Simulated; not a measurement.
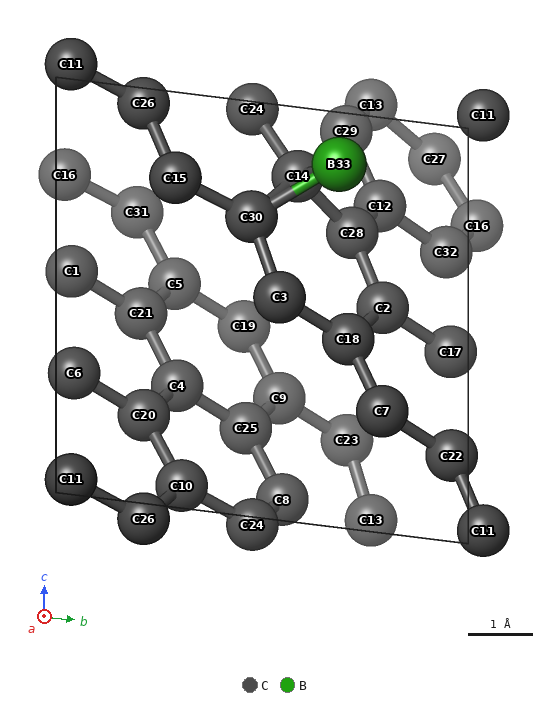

The structure as given in the input (ball-and-stick view of the cell of the calculation, along the a axis; atoms are numbered from 1 in the order of the input).

**Nudged elastic band, with input and output: BC32 (part 1 of 4)**

- system: BC32 (defect cell, 33 atoms in the cell)
- method: DFT PBE+D3(BJ), scalar-relativistic, plane waves, PAW, spin-polarised

The structure derives from a Materials Project entry. It belongs to a series of runs on one base structure; here: climbing-image band for the jump of B by 0.61 A. Figures and captions count atoms from 1; the log counts them from 0 in places.

### Log
```
Warning: neb: disabling space-group detection — the band's intermediate images generally break the endpoint symmetry, so no spatial operation reduces the k-mesh or symmetrises the density, except that a semilocal band can use its path's symmetry ahead of convergence; time reversal is kept, so that k and −k are solved as one point where they differ and the mesh holds both, and exact exchange and, on two spinor components, a DFT+U term hold to it where the run has them: on two components no moment then forms, and a state that bears one, which a typed moment (crystal.atoms[].spin; refused beside efield: under a hybrid functional) reaches, can lie lower, under hf by electronvolts; crystal.symmetry.detect: false (a key that needs symmetry detection or time reversal refuses this as the deck is read) with time_reversal: false beside it drops time reversal too
Engine: dft, x86_64-unknown-linux-gnu
Pseudopotentials: kind: paw
Pseudopotential: C, paw, valence charge 4, recommended cutoff 420 eV (normal), C.paw
Pseudopotential: B, paw, valence charge 3, recommended cutoff 420 eV (normal), B.paw
Functional definition: PBE
  parameter kappa = 0.804
  parameter beta = 0.06672455060314922
  exchange = pbe_x(kappa = kappa, mu = beta*pi^2/3)
  correlation = pbe_c(beta = beta)
parallel-image band execution: 4 concurrent image workers
NEB image 0
Crystal: 33 atoms, lattice volume = 284.053 Å³
Basis set: ecut = 420 eV, 5517 PW (Γ), exchange–correlation on 90×90×90 points (8 copies of the dense FFT grid, shifted against one another)
Bands: 99, of which v1, the nominal top of the filled ones, is band 66 counted from 1 (65 counted from 0)
Symmetry: 1 space group operations
k-points: 4 of 8 (time reversal used)
Non-local potential: C, projectors of the file, l = 0: 2, l = 1: 2, l = 2: 1
Non-local potential: B, projectors of the file, l = 0: 2, l = 1: 2, l = 2: 1
PAW form: soft (Blöchl's): semilocal exchange-correlation on the pseudo side does not see the compensation charge
PAW one-centre angular grid: C, 110 points (default); XC on 64 Gauss nodes
PAW one-centre angular grid: B, 110 points (default); XC on 64 Gauss nodes
Initial density: superposition of atomic densities (chi_scale 0.1, normalization cell, long waves kept (reshape's long-wave potential 0.10 eV rms))
Starting moments: Σ|m| = 0.39 μB on 21 of 33 sites
Initial wavefunctions: pseudopotential atomic-orbital guess
Functional: x = pbe(κ = 0.804, μ = 0.2195149727645171), c = pbe(β = 0.06672455060314922)
SCF iter   1: F=—  HF=-8201.926291 eV  |F-HF|=—  |Δ(HF+E_count)|=         —  Δρ=6.49e-2 (↑6.46e-2 ↓6.49e-2)  dr2=4.24e1  dr2_m=2.78e-3  M=0.417 μB ∫|m|=0.421 μB  β_m=0.30  ethr=3.10e-3  ⟨swp⟩=6.2  Hψ=3558  notcnv=0  defer=150
preconditioner: auto → Resta (q_TF=auto, 2.398 Å⁻¹)  ε∞=3.4  [insulator: Δε(μ)=0.039 eV  Ē_g=16.124 eV  σ=0.020 eV  W_gap=0.83  n_scr=74 (ndim 8)  ℏωp=25.2 eV  f_vac=0.000  D(μ)=10.78/eV (n_scr^D=86)  ε∞_Penn≈3.4]
spin=Collinear: Resta preconditioning applied to the charge; magnetization (m = ρ↑ − ρ↓) channel mixes plain (no charge-response kernel on spin).
SCF iter   2: F=—  HF=-8193.813452 eV  |F-HF|=—  |Δ(HF+E_count)|=    8.11e0  Δρ=4.55e-2 (↑4.53e-2 ↓4.55e-2)  dr2=2.15e1  dr2_m=2.00e-3  M=0.463 μB ∫|m|=0.469 μB  β_m=0.30  ethr=3.10e-3  ⟨swp⟩=3.0  Hψ=1488  notcnv=0  defer=216
SCF iter   3: F=—  HF=-8185.349608 eV  |F-HF|=—  |Δ(HF+E_count)|=    8.46e0  Δρ=6.97e-3 (↑6.68e-3 ↓6.97e-3)  dr2=3.89e-1  dr2_m=1.47e-3  M=0.492 μB ∫|m|=0.498 μB  β_m=0.30  ethr=3.10e-3  ⟨swp⟩=3.2  Hψ=1206  notcnv=0  defer=216
SCF iter   4: F=—  HF=-8185.411774 eV  |F-HF|=—  |Δ(HF+E_count)|=   6.22e-2  Δρ=4.15e-3 (↑4.05e-3 ↓4.15e-3)  dr2=1.27e-1  dr2_m=8.80e-4  M=0.498 μB ∫|m|=0.508 μB  β_m=0.30  ethr=2.97e-4  ⟨swp⟩=2.0  Hψ=950  notcnv=0  defer=220
SCF iter   5: F=—  HF=-8185.481096 eV  |F-HF|=—  |Δ(HF+E_count)|=   6.93e-2  Δρ=1.61e-3 (↑1.61e-3 ↓1.51e-3)  dr2=3.22e-2  dr2_m=5.10e-4  M=0.499 μB ∫|m|=0.512 μB  β_m=0.30  ethr=9.70e-5  ⟨swp⟩=2.8  Hψ=1092  notcnv=0  defer=220
SCF iter   6: F=—  HF=-8185.496489 eV  |F-HF|=—  |Δ(HF+E_count)|=   1.54e-2  Δρ=8.97e-4 (↑8.97e-4 ↓8.37e-4)  dr2=4.64e-3  dr2_m=2.99e-4  M=0.500 μB ∫|m|=0.515 μB  β_m=0.30  ethr=2.46e-5  ⟨swp⟩=2.4  Hψ=1054  notcnv=0  defer=220
SCF iter   7: F=—  HF=-8185.498446 eV  |F-HF|=—  |Δ(HF+E_count)|=   1.96e-3  Δρ=5.25e-4 (↑5.25e-4 ↓4.26e-4)  dr2=1.29e-3  dr2_m=1.74e-4  M=0.500 μB ∫|m|=0.516 μB  β_m=0.30  ethr=3.54e-6  ⟨swp⟩=2.0  Hψ=1125  notcnv=0  defer=220
Mixer restart at iter 7: flushing history
spin-set hold released at iteration 7 (site moments contracting): the magnetisation degrees of freedom join the quasi-Newton model from the next iteration; the mixer history was flushed
SCF iter   8: F=—  HF=-8185.499119 eV  |F-HF|=—  |Δ(HF+E_count)|=   6.73e-4  Δρ=3.80e-4 (↑3.80e-4 ↓3.15e-4)  dr2=6.95e-4  dr2_m=1.01e-4  M=0.500 μB ∫|m|=0.518 μB  β_m=0.65  ethr=9.86e-7  ⟨swp⟩=1.0  Hψ=572  notcnv=0  defer=220
SCF iter   9: F=—  HF=-8185.500229 eV  |F-HF|=—  |Δ(HF+E_count)|=   1.11e-3  Δρ=5.97e-5 (↑5.83e-5 ↓5.97e-5)  dr2=3.41e-5  dr2_m=3.02e-6  M=0.500 μB ∫|m|=0.523 μB  β_m=0.73  ethr=5.30e-7  ⟨swp⟩=2.0  Hψ=1096  notcnv=0  defer=220
SCF iter  10: F=—  HF=-8185.500187 eV  |F-HF|=—  |Δ(HF+E_count)|=   4.18e-5  Δρ=2.43e-5 (↑2.43e-5 ↓2.00e-5)  dr2=5.27e-6  dr2_m=3.56e-7  M=0.500 μB ∫|m|=0.524 μB  β_m=0.87  ethr=2.60e-8  ⟨swp⟩=2.0  Hψ=1207  notcnv=0  defer=220
SCF iter  11: F=—  HF=-8185.500195 eV  |F-HF|=—  |Δ(HF+E_count)|=   7.33e-6  Δρ=5.54e-6 (↑5.54e-6 ↓5.16e-6)  dr2=3.42e-7  dr2_m=2.05e-8  M=0.500 μB ∫|m|=0.524 μB  β_m=0.81  ethr=4.02e-9  ⟨swp⟩=2.0  Hψ=1098  notcnv=0  defer=220
iter 12 did not close the SCF: its close was put off for a magnetic moment that had not settled (scf_convergence_deferred on its scf_iter line)
SCF iter  12: F=-8185.500195 eV  HF=-8185.500195 eV  |F-HF|=4.78e-10  |Δ(HF+E_count)|=   3.61e-8  Δρ=2.26e-6 (↑2.26e-6 ↓2.00e-6)  dr2=3.05e-8  dr2_m=6.52e-9  M=0.500 μB ∫|m|=0.524 μB  β_m=0.90  ethr=7.63e-11  ⟨swp⟩=4.0  Hψ=2271  notcnv=0
iter 13 did not close the SCF: its close was put off for a magnetic moment that had not settled (scf_convergence_deferred on its scf_iter line)
SCF iter  13: F=-8185.500195 eV  HF=-8185.500195 eV  |F-HF|=1.40e-9  |Δ(HF+E_count)|=   1.67e-8  Δρ=5.96e-7 (↑5.74e-7 ↓5.96e-7)  dr2=4.09e-9  dr2_m=3.60e-10  M=0.500 μB ∫|m|=0.524 μB  β_m=0.87  ethr=2.33e-11  ⟨swp⟩=1.1  Hψ=1922  notcnv=0
SCF iter  14: F=-8185.500195 eV  HF=-8185.500195 eV  |F-HF|=2.09e-11  |Δ(HF+E_count)|=  7.97e-10  Δρ=2.40e-7 (↑2.40e-7 ↓1.84e-7)  dr2=3.98e-10  dr2_m=5.36e-11  M=0.500 μB ∫|m|=0.524 μB  ethr=3.13e-12  ⟨swp⟩=1.0  Hψ=1874  notcnv=0
SCF 1 converged in 14 iterations: F = -8185.500195 eV  dr2 = 3.98e-10
  greatest PAW one-centre occupation: 0.675 electrons in one spin orbital (limit 2), on the C atom at site 2 (counted from 0), in its partial waves of l = 0
NSCF: frozen V_eff on 4 k-points
NEB image 6
SCF iter   1: F=—  HF=-8201.925743 eV  |F-HF|=—  |Δ(HF+E_count)|=         —  Δρ=6.49e-2 (↑6.45e-2 ↓6.49e-2)  dr2=4.24e1  dr2_m=3.05e-3  M=0.406 μB ∫|m|=0.408 μB  β_m=0.30  ethr=3.10e-3  ⟨swp⟩=6.2  Hψ=3566  notcnv=0  defer=154
preconditioner: auto → Resta (q_TF=auto, 2.398 Å⁻¹)  ε∞=3.4  [insulator: Δε(μ)=0.036 eV  Ē_g=16.123 eV  σ=0.020 eV  W_gap=0.80  n_scr=74 (ndim 8)  ℏωp=25.2 eV  f_vac=0.000  D(μ)=11.84/eV (n_scr^D=98)  ε∞_Penn≈3.4]
spin=Collinear: Resta preconditioning applied to the charge; magnetization (m = ρ↑ − ρ↓) channel mixes plain (no charge-response kernel on spin).
SCF iter   2: F=—  HF=-8193.813352 eV  |F-HF|=—  |Δ(HF+E_count)|=    8.11e0  Δρ=4.55e-2 (↑4.53e-2 ↓4.55e-2)  dr2=2.15e1  dr2_m=2.21e-3  M=0.457 μB ∫|m|=0.460 μB  β_m=0.30  ethr=3.10e-3  ⟨swp⟩=3.0  Hψ=1488  notcnv=0  defer=216
SCF iter   3: F=—  HF=-8185.349387 eV  |F-HF|=—  |Δ(HF+E_count)|=    8.46e0  Δρ=6.98e-3 (↑6.69e-3 ↓6.98e-3)  dr2=3.89e-1  dr2_m=1.59e-3  M=0.489 μB ∫|m|=0.494 μB  β_m=0.30  ethr=3.10e-3  ⟨swp⟩=3.2  Hψ=1206  notcnv=0  defer=216
SCF iter   4: F=—  HF=-8185.411658 eV  |F-HF|=—  |Δ(HF+E_count)|=   6.23e-2  Δρ=4.15e-3 (↑4.06e-3 ↓4.15e-3)  dr2=1.27e-1  dr2_m=9.86e-4  M=0.497 μB ∫|m|=0.505 μB  β_m=0.30  ethr=2.97e-4  ⟨swp⟩=2.0  Hψ=950  notcnv=0  defer=220
SCF iter   5: F=—  HF=-8185.481072 eV  |F-HF|=—  |Δ(HF+E_count)|=   6.94e-2  Δρ=1.62e-3 (↑1.62e-3 ↓1.52e-3)  dr2=3.23e-2  dr2_m=5.79e-4  M=0.499 μB ∫|m|=0.510 μB  β_m=0.30  ethr=9.70e-5  ⟨swp⟩=2.8  Hψ=1092  notcnv=0  defer=220
SCF iter   6: F=—  HF=-8185.496563 eV  |F-HF|=—  |Δ(HF+E_count)|=   1.55e-2  Δρ=9.06e-4 (↑9.06e-4 ↓8.49e-4)  dr2=4.72e-3  dr2_m=3.40e-4  M=0.500 μB ∫|m|=0.513 μB  β_m=0.30  ethr=2.46e-5  ⟨swp⟩=2.2  Hψ=1040  notcnv=0  defer=220
SCF iter   7: F=—  HF=-8185.498413 eV  |F-HF|=—  |Δ(HF+E_count)|=   1.85e-3  Δρ=5.34e-4 (↑5.34e-4 ↓4.38e-4)  dr2=1.30e-3  dr2_m=1.99e-4  M=0.500 μB ∫|m|=0.515 μB  β_m=0.30  ethr=3.61e-6  ⟨swp⟩=2.0  Hψ=1129  notcnv=0  defer=220
Mixer restart at iter 7: flushing history
spin-set hold released at iteration 7 (site moments contracting): the magnetisation degrees of freedom join the quasi-Newton model from the next iteration; the mixer history was flushed
SCF iter   8: F=—  HF=-8185.499104 eV  |F-HF|=—  |Δ(HF+E_count)|=   6.92e-4  Δρ=3.87e-4 (↑3.87e-4 ↓3.24e-4)  dr2=6.98e-4  dr2_m=1.16e-4  M=0.500 μB ∫|m|=0.517 μB  β_m=0.65  ethr=9.94e-7  ⟨swp⟩=1.0  Hψ=572  notcnv=0  defer=220
SCF iter   9: F=—  HF=-8185.500245 eV  |F-HF|=—  |Δ(HF+E_count)|=   1.14e-3  Δρ=6.26e-5 (↑5.90e-5 ↓6.26e-5)  dr2=3.42e-5  dr2_m=3.55e-6  M=0.500 μB ∫|m|=0.522 μB  β_m=0.73  ethr=5.33e-7  ⟨swp⟩=2.0  Hψ=1096  notcnv=0  defer=220
SCF iter  10: F=—  HF=-8185.500187 eV  |F-HF|=—  |Δ(HF+E_count)|=   5.80e-5  Δρ=2.52e-5 (↑2.52e-5 ↓2.02e-5)  dr2=5.28e-6  dr2_m=4.27e-7  M=0.500 μB ∫|m|=0.524 μB  β_m=0.87  ethr=2.61e-8  ⟨swp⟩=2.0  Hψ=1207  notcnv=0  defer=220
SCF iter  11: F=—  HF=-8185.500195 eV  |F-HF|=—  |Δ(HF+E_count)|=   7.37e-6  Δρ=5.76e-6 (↑5.76e-6 ↓5.73e-6)  dr2=3.87e-7  dr2_m=2.34e-8  M=0.500 μB ∫|m|=0.524 μB  β_m=0.80  ethr=4.03e-9  ⟨swp⟩=2.0  Hψ=1098  notcnv=0  defer=220
iter 12 did not close the SCF: its close was put off for a magnetic moment that had not settled (scf_convergence_deferred on its scf_iter line)
SCF iter  12: F=-8185.500195 eV  HF=-8185.500194 eV  |F-HF|=1.29e-9  |Δ(HF+E_count)|=   4.34e-8  Δρ=2.38e-6 (↑2.38e-6 ↓2.09e-6)  dr2=3.17e-8  dr2_m=7.51e-9  M=0.500 μB ∫|m|=0.524 μB  β_m=0.90  ethr=7.63e-11  ⟨swp⟩=4.0  Hψ=2278  notcnv=0
iter 13 did not close the SCF: its close was put off for a magnetic moment that had not settled (scf_convergence_deferred on its scf_iter line)
SCF iter  13: F=-8185.500195 eV  HF=-8185.500195 eV  |F-HF|=2.03e-9  |Δ(HF+E_count)|=   1.86e-8  Δρ=6.43e-7 (↑6.30e-7 ↓6.43e-7)  dr2=4.90e-9  dr2_m=3.90e-10  M=0.500 μB ∫|m|=0.524 μB  β_m=0.86  ethr=2.42e-11  ⟨swp⟩=1.2  Hψ=1923  notcnv=0
SCF iter  14: F=-8185.500195 eV  HF=-8185.500195 eV  |F-HF|=8.73e-11  |Δ(HF+E_count)|=  6.66e-10  Δρ=2.39e-7 (↑2.39e-7 ↓2.18e-7)  dr2=5.44e-10  dr2_m=4.79e-11  M=0.500 μB ∫|m|=0.524 μB  ethr=3.74e-12  ⟨swp⟩=1.0  Hψ=1848  notcnv=0
SCF 2 converged in 14 iterations: F = -8185.500195 eV  dr2 = 5.44e-10
[... from here on the iterations of each SCF are left out, up to the last one ...]
NSCF: frozen V_eff on 4 k-points
NEB end point (image 0): max|allowed force component| = 4.956e-3 eV/Å (the criterion of neb.relax_end_points is 1.000e-2)
NEB end point (image 6): max|allowed force component| = 4.956e-3 eV/Å (the criterion of neb.relax_end_points is 1.000e-2)
NEB image 1
preconditioner: auto → Resta (q_TF=auto, 2.398 Å⁻¹)  ε∞=3.4  [insulator: Δε(μ)=0.079 eV  Ē_g=16.141 eV  σ=0.020 eV  W_gap=0.99  n_scr=74 (ndim 8)  ℏωp=25.2 eV  f_vac=0.000  D(μ)=0.29/eV (n_scr^D=0)  ε∞_Penn≈3.4]
spin=Collinear: Resta preconditioning applied to the charge; magnetization (m = ρ↑ − ρ↓) channel mixes plain (no charge-response kernel on spin).
spin-set hold released at iteration 7 (site moments contracting): the magnetisation degrees of freedom join the quasi-Newton model from the next iteration; the mixer history was flushed
WARN: the starting moments were not kept: the SCF closed with an absolute magnetisation of 7.8e-5 μB, where they sum to 0.39 μB in size (21 sites). That is at most 0.1 of that sum. Measured as dr2_m measures the in/out step, that magnetisation stands 2.0e-10 eV from none, at or under the dr2_threshold of 1.0e-7 eV: it is no larger than a step whose dr2_m would equal this threshold. The system may hold no moment; this SCF shows only that its start led to no more than that. To try another start: raise the starting moments (crystal.atoms[].spin, magnetization.per_species, magnetization.initial_magnetization, or on a non-collinear deck that types none of these the spinor_matrix: blocks that start its atoms; where the total moment is fixed, keep their sum and leave initial_magnetization as it is; typed ones take the place of any that the run laid by itself, positive ones on a crystal's lanthanoids without a Hubbard term where scf.initial_density.shell_occupations: [] is typed) or, if the notice of its spin-set hold's release reads "site moments contracting" or "site moments show no strong build", lengthen the hold (scf.mixing.spin_hold: { on: { confirm: 4 } }). Each may lead to a state that holds a moment. A second SCF, from the converged charge density, with the starting moments and any scf.initial_density.shell_occupations laid on it anew, would have followed, and was not run: the deck does not ask for one (magnetization.retry_lost_moments is false, the default). To let it run, set magnetization.retry_lost_moments: true and run the deck again, where that key's refused combinations let it; where memory then withholds it, that run's warning says so.
SCF 3 converged in 15 iterations: F = -8185.413414 eV  dr2 = 1.48e-10
NEB image 2
preconditioner: auto → Kerker (q_TF=auto, 2.398 Å⁻¹)  [metal: Δε(μ)=0.008 eV  Ē_g=16.140 eV  σ=0.020 eV  W_gap=0.21  n_scr=74 (ndim 8)  ℏωp=25.2 eV  f_vac=0.000  D(μ)=24.20/eV (n_scr^D=286)]
spin=Collinear: Kerker preconditioning applied to the charge; magnetization (m = ρ↑ − ρ↓) channel mixes plain (no charge-response kernel on spin).
spin-set hold released at iteration 7 (site moments contracting): the magnetisation degrees of freedom join the quasi-Newton model from the next iteration; the mixer history was flushed
SCF 4 converged in 17 iterations: F = -8185.249188 eV  dr2 = 1.17e-9
NEB image 3
preconditioner: auto → Resta (q_TF=auto, 2.398 Å⁻¹)  ε∞=3.4  [insulator: Δε(μ)=0.025 eV  Ē_g=16.130 eV  σ=0.020 eV  W_gap=0.61  n_scr=74 (ndim 8)  ℏωp=25.2 eV  f_vac=0.000  D(μ)=13.49/eV (n_scr^D=128)  ε∞_Penn≈3.4]
spin=Collinear: Resta preconditioning applied to the charge; magnetization (m = ρ↑ − ρ↓) channel mixes plain (no charge-response kernel on spin).
spin-set hold released at iteration 7 (site moments contracting): the magnetisation degrees of freedom join the quasi-Newton model from the next iteration; the mixer history was flushed
the starting moments were not kept: the SCF closed with an absolute magnetisation of 2.6e-5 μB, where they sum to 0.39 μB in size (21 sites). That is at most 0.1 of that sum. Measured as dr2_m measures the in/out step, that magnetisation stands 2.5e-11 eV from none, at or under the dr2_threshold of 1.0e-7 eV: it is no larger than a step whose dr2_m would equal this threshold.
SCF 5 converged in 15 iterations: F = -8185.207920 eV  dr2 = 5.69e-11
NEB image 4
preconditioner: auto → Kerker (q_TF=auto, 2.398 Å⁻¹)  [metal: Δε(μ)=0.008 eV  Ē_g=16.139 eV  σ=0.020 eV  W_gap=0.21  n_scr=74 (ndim 8)  ℏωp=25.2 eV  f_vac=0.000  D(μ)=24.70/eV (n_scr^D=310)]
spin=Collinear: Kerker preconditioning applied to the charge; magnetization (m = ρ↑ − ρ↓) channel mixes plain (no charge-response kernel on spin).
spin-set hold released at iteration 9 (site moments contracting): the magnetisation degrees of freedom join the quasi-Newton model from the next iteration; the mixer history was flushed
SCF 6 converged in 18 iterations: F = -8185.249188 eV  dr2 = 5.96e-10
```

A run of the PBE+D3(BJ) path search behind this (33 atoms in its input) took 7.4 min on 4 threads of Intel Xeon Platinum 8581C (Emerald Rapids), with a peak memory of 2.2 GiB. The command was `dft run input.yaml --threads 4 --pin off --max-ram 8192MiB --backend cpu --events-out ev --progress --plain --runs-dir out`. The host was shared, so the time is rough. The program was a development build.
